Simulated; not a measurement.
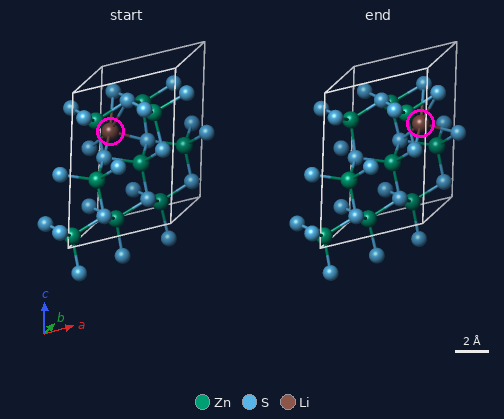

The two relaxed end points of a path for a defect cell of composition LiZn$_{9}$S$_{9}$ (cell charge +1) (19 atoms in the cell). The picture is a ball-and-stick view of the reduced simulation cell (origin moved), seen slightly off an axis. The moving atom is ringed, with any periodic copies. Lengths and directions refer to the drawn axes. Bonds to atoms that aren't drawn are left out.

Computed with DFT PBE, scalar-relativistic, plane waves, PAW.

Input
```yaml
crystal:
  lattice:
    - [5.7693065722, -3.3309107025, 0.0]
    - [0.0, -6.661821405, 0.0]
    - [1.9231021907, -1.1103035675, -9.4492875342]
  atoms:
    - { symbol: Zn, position: [0.6651903384, 0.6444423419, 0.0043201303] }
    - { symbol: Zn, position: [0.3095923725, 0.3555482489, 0.0043559812] }
    - { symbol: Zn, position: [1.0198439254, 0.9999843684, 0.0041393721] }
    - { symbol: Zn, position: [0.886061485, 0.6690419331, 0.3343828425] }
    - { symbol: Zn, position: [0.5551201956, 0.3309126981, 0.3343377426] }
    - { symbol: Zn, position: [0.223276205, 1.0000006972, 0.3340729144] }
    - { symbol: Zn, position: [0.1170629283, 0.6632166383, 0.657472035] }
    - { symbol: Zn, position: [0.7802558353, 0.3368343904, 0.6574838347] }
    - { symbol: Zn, position: [0.44242361, 1.0000240742, 0.6606384736] }
    - { symbol: S, position: [0.7499473395, 0.6685165375, 0.7507422851] }
    - { symbol: S, position: [0.4184330649, 0.3315193973, 0.7507547564] }
    - { symbol: S, position: [0.0793068073, 9.8786e-06, 0.7505013504] }
    - { symbol: S, position: [0.1961891801, 0.6661376155, 0.4118992075] }
    - { symbol: S, position: [0.862313643, 0.3338557899, 0.4119046084] }
    - { symbol: S, position: [0.5269019904, 0.9999993028, 0.416054033] }
    - { symbol: S, position: [0.9591347926, 0.6796387855, 0.0826964692] }
    - { symbol: S, position: [0.6387737237, 0.3203668571, 0.0826661217] }
    - { symbol: S, position: [0.318222872, -2.54964e-05, 0.0822300999] }
    - { symbol: Li, position: [0.7096295761, 8.01716e-05, 0.869542222] }
total_charge: 1
basis:
  ecutwfc: 420
  xc_grid: 2
kpoints:
  mp_grid: { grid: [2, 2, 2], shift: [0.0, 0.0, 0.0] }
hamiltonian:
  xc: pbe
scf:
  occupations: { method: gaussian, width: 0.02 }
output:
  forces: true
neb:
  images: 3
  f_tol: 0.05
  max_iterations: 70
  order_check: false
  final_atoms:
    - { symbol: Zn, position: [0.6865105921, 0.6666510351, 0.0041393721] }
    - { symbol: Zn, position: [0.3318570051, 0.3111090086, 0.0043201303] }
    - { symbol: Zn, position: [0.9762590392, 1.0222149156, 0.0043559812] }
    - { symbol: Zn, position: [0.8899428716, 0.6666673638, 0.3340729144] }
    - { symbol: Zn, position: [0.5527281516, 0.3357085998, 0.3343828425] }
    - { symbol: Zn, position: [0.2217868622, 0.9975793647, 0.3343377426] }
    - { symbol: Zn, position: [0.1090902767, 0.6666907408, 0.6606384736] }
    - { symbol: Zn, position: [0.783729595, 0.3298833049, 0.657472035] }
    - { symbol: Zn, position: [0.446922502, 1.0035010571, 0.6574838347] }
    - { symbol: S, position: [0.745973474, 0.6666765453, 0.7505013504] }
    - { symbol: S, position: [0.4166140062, 0.3351832041, 0.7507422851] }
    - { symbol: S, position: [0.0850997315, -0.001813936, 0.7507547564] }
    - { symbol: S, position: [0.1935686571, 0.6666659695, 0.416054033] }
    - { symbol: S, position: [0.8628558468, 0.3328042822, 0.4118992075] }
    - { symbol: S, position: [0.5289803097, 1.0005224566, 0.4119046084] }
    - { symbol: S, position: [0.9848895387, 0.6666411702, 0.0822300999] }
    - { symbol: S, position: [0.6258014592, 0.3463054522, 0.0826964692] }
    - { symbol: S, position: [0.3054403904, -0.0129664762, 0.0826661217] }
    - { symbol: Li, position: [1.3762962428, -0.3332531617, 0.869542222] }
```

Launched with:
```bash
dft run input.yaml --threads 4 --pin off --max-ram 10240MiB --backend cpu --events-out ev --progress --plain --runs-dir out
```

### Predict the minimum-energy path and its barrier.

The two ends have the same energy, and the highest point, image 2, lies 0.59 eV above the start. The Li atom travels furthest, 3.85 Å from end to end, along [2 −1 0], on a path that bends up to 0.75 Å away from the straight line. At the highest image its nearest neighbour (S) is 2.20 Å away, against 2.47 Å at the start, and the surrounding atoms stand up to 0.28 Å off the mean of their end positions. The band is converged.

Energies of the converged images:

```
image  path (Å)  E (eV)
    0      0.00   0.000
    1      1.35   0.552
    2      2.70   0.595
    3      3.52   0.319
    4      4.33   0.000
```

The geometry at the top of the path:

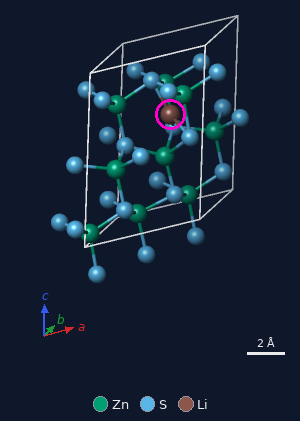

Limits of the set-up: the periodic images lie only 6.7 Å apart, so the values are limited by the cell's size; the cell is charged, on a uniform background, and energies carry no finite-size correction.

Time and hardware: a run of the PBE path search behind this (19 atoms in its input) took 2 min on 4 threads of Intel Xeon Platinum 8581C (Emerald Rapids), with a peak memory of 1.9 GiB. The host was shared, and the program was a development build.
